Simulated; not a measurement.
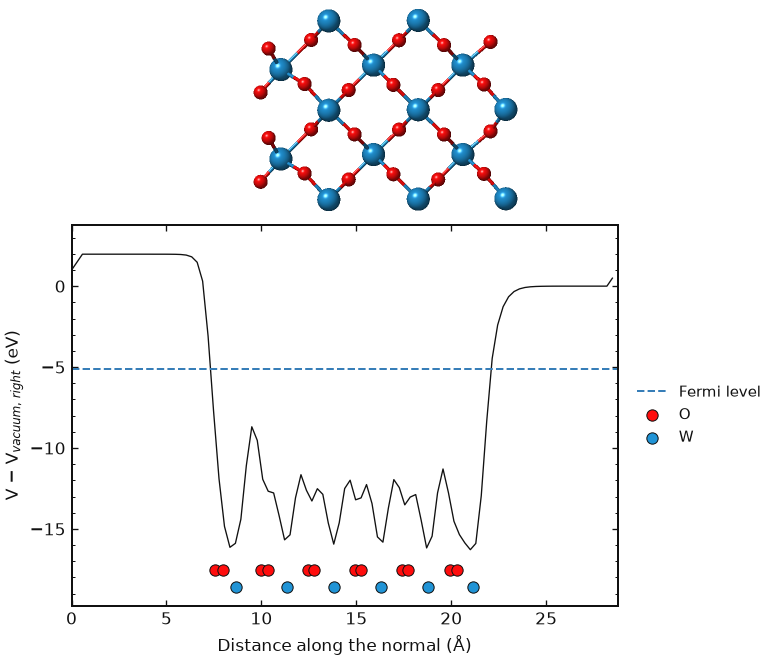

Describe the figure.

Plane-averaged electrostatic potential energy of an electron across the slab; circles at the bottom mark the heights of the atoms (positions after relaxation). The structure is drawn too. System: a (100) slab cut from WO$_{2}$ (P4_2/mnm), ended by W above and O below, 18 atoms in the cell. Level of theory: DFT PBEsol, scalar-relativistic, plane waves, PAW, no spin polarisation, 13×7×1 k mesh, 420 eV cutoff, Gaussian smearing of 0.1 eV.

The work function is 5.13 eV at the right face and 7.10 eV at the left. The vacuum level is 1.97 eV higher at the left than at the right, so the slab carries a dipole along its normal; the ramp in the vacuum, at or near the edge of the plot, is the dipole correction that keeps each side flat. The outermost atoms are 13.6 Å apart, which leaves 15.2 Å of vacuum in a cell 28.8 Å high.

The run may have settled in a state above the lowest, so this need not be the ground state. Spin-orbit coupling is left out, which matters for W.

Time and hardware: the PBEsol relaxation behind this (18 atoms in its input) took 12 min on 2 threads of Arm Neoverse V1, with a peak memory of 1.1 GiB. The host was shared, so the time is rough. The program was a development build.
